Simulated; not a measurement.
Read the following structure.

```
CELL_PARAMETERS angstrom
4.03639 0.00000 0.00000
-2.01820 3.49562 0.00000
0.00000 0.00000 24.90998
ATOMIC_POSITIONS crystal
In 0.66667 0.33333 0.33329
In 0.66667 0.33333 0.22116
Se 0.33333 0.66667 0.05153
Se 0.00000 0.00000 0.16966
In 0.33333 0.66667 0.66662
In 0.33333 0.66667 0.55449
Se 0.00000 0.00000 0.38486
Se 0.66667 0.33333 0.50300
In 0.00000 0.00000 0.99995
In 0.00000 0.00000 0.88782
Se 0.66667 0.33333 0.71819
Se 0.33333 0.66667 0.83633
```

Summarise the structure in words.

The structure is one of InSe. Space group R3m (No. 160), lattice rhombohedral (trigonal R). The cell has 12 atoms, namely 6 In, 6 Se. Each In atom has three Se and one In in a distorted tetrahedral arrangement (2.66 Å to Se, 2.79 Å to In) around it. Se is coordinated by three In in a trigonal pyramidal arrangement at 2.66 Å. The contacts within bonding distance build InSe layers parallel to (001).

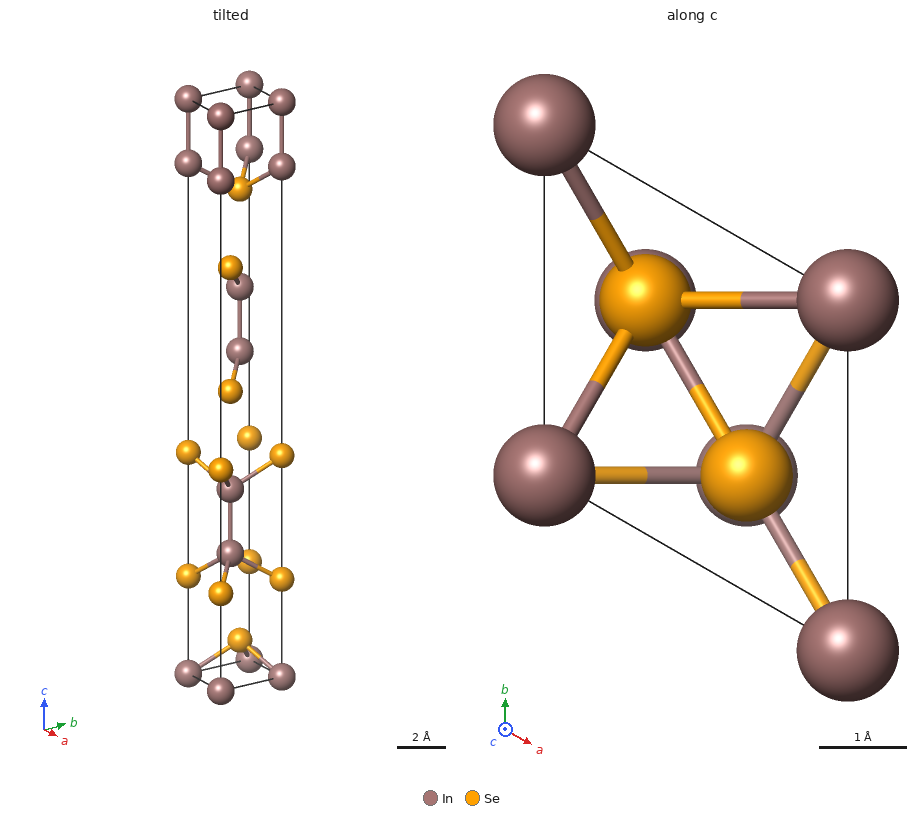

The image is a ball-and-stick drawing of a crystal, viewed slightly off an axis and along the c axis. Thin lines show the conventional unit cell, with boundary atoms drawn in all their periodic places. Colours: indium brown, selenium orange.

The structure comes from an entry, possibly a prediction, of the Crystallography Open Database. Earlier steps of the study may have refined or changed the cell and positions. A calculation with the program used it as input.

Cost: the PBE+D3(BJ) single point behind this (8 atoms in its input) took 1.7 min of wall time on 2 threads of Intel Xeon Platinum 8259CL (Skylake/Cascade Lake), with a peak memory of 1.9 GiB. Command: `dft run input.yaml --threads 2 --pin off --max-ram 5120MiB --backend cpu --events-out ev --progress --plain --runs-dir out`. The host was shared, so the time is rough. The program was a development build.
